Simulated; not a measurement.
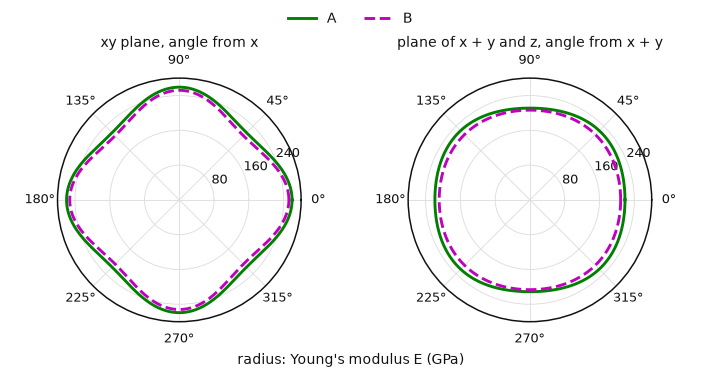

The figure compares two calculations of the directional Young's modulus. The first is for TaRu, space group P4/mmm (No. 123).

The given structure:
```yaml
crystal:
  lattice:
    - [2.99921, 0.00000, 0.00000]
    - [0.00000, 2.99921, 0.00000]
    - [0.00000, 0.00000, 3.35373]
  atoms:
    - { symbol: Ta, position: [0.50000, 0.50000, 0.50000] }
    - { symbol: Ru, position: [0.00000, 0.00000, 0.00000] }
```

Calculation: elastic stress-strain coefficients at zero temperature from small strains of the given cell, Voigt order xx yy zz yz xz xy, Cartesian axes of the cell vectors; plane waves with PAW datasets, Γ-centred k mesh. Level: LDA, no spin polarisation.

wave cutoff 420 eV; k mesh 14×14×12; occupations Fermi–Dirac; smearing width 0.15 eV; ions relaxed; strain amplitude 0.005.

In the second, the cell is compressed by 1.3 % in volume, to 14.89 Å³/atom.

**Which of A and B is the second calculation, and what did the change do?**

A. The bulk modulus rises from 294.6 to 311.4 GPa (+5.7 %), the shear modulus rises from 80.8 to 84.5 GPa (+4.6 %), the least Young's modulus over all directions rises from 206.5 to 211.2 GPa (+2.3 %) and the largest rises from 252.1 to 259.4 GPa (+2.9 %). The shift of the bulk modulus amounts to a pressure derivative K′ = −d ln K/d ln V of 4.20.

For both, limits of the calculation: metal sensitive to the k mesh.

Cost: of two timed runs behind this (LDA elastic-constant; inputs of 2 atoms), the shorter took 3.5 min of wall time and the longer 3.9 min, on one thread of Arm Neoverse V1. Launch command: `dft run input.yaml --threads 1 --pin off --max-ram 3072MiB --backend cpu --events-out ev --progress --plain --runs-dir out`. The hosts were shared with other jobs. The program was a development build.
